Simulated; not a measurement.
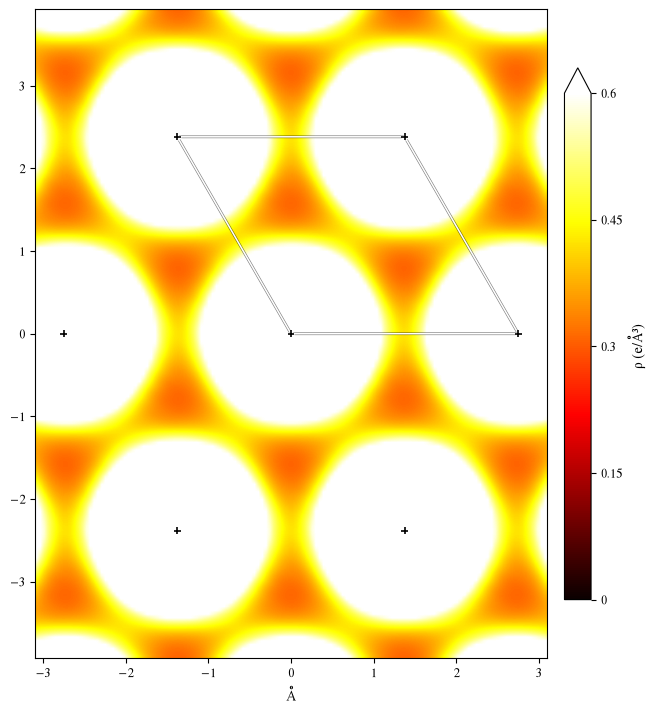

The valence charge density (pseudo) on a plane through atoms (crosses mark nuclei in the plane).

The calculation used Kohn-Sham DFT of a periodic cell, PBEsol, built-in PAW.

Candidates:
A. Re2C, a = 2.86 Å, b = 2.86 Å, c = 9.86 Å, α = 90.00°, β = 90.00°, γ = 120.00°. Space group P6₃/mmc; a cell that goes back to a database of computed crystals (as listed there, or changed since), not necessarily the ambient phase; computed pressure about −8 GPa in this cell.
B. Ir, a = 2.75 Å, b = 2.75 Å, c = 4.46 Å, α = 90.00°, β = 90.00°, γ = 120.00°. Space group P6₃/mmc; a cell that goes back to a database of computed crystals (as listed there, or changed since), not necessarily the ambient phase; computed pressure about −13 GPa in this cell.
C. TiOs, a = 3.04 Å, b = 3.04 Å, c = 3.04 Å, α = 90.00°, β = 90.00°, γ = 90.00°. Space group Pm-3m; computed pressure about 6 GPa in this cell.

Question: Which candidate gave the map?

Answer: Candidate B: Ir on the (001) plane of the conventional cell, which holds Ir. Ir–Ir (2.75 Å): ρ at the midpoint is about 0.42 e/Å³.

Cost: 3 timed runs behind this (PBEsol single point; inputs of 2 to 6 atoms) needed 0.87 to 3.6 s of wall time each, on 1 to 2 threads of Intel Xeon Platinum 8375C (Ice Lake) or Intel Xeon at 2.3 GHz. The hosts were shared, and the program was a development build.
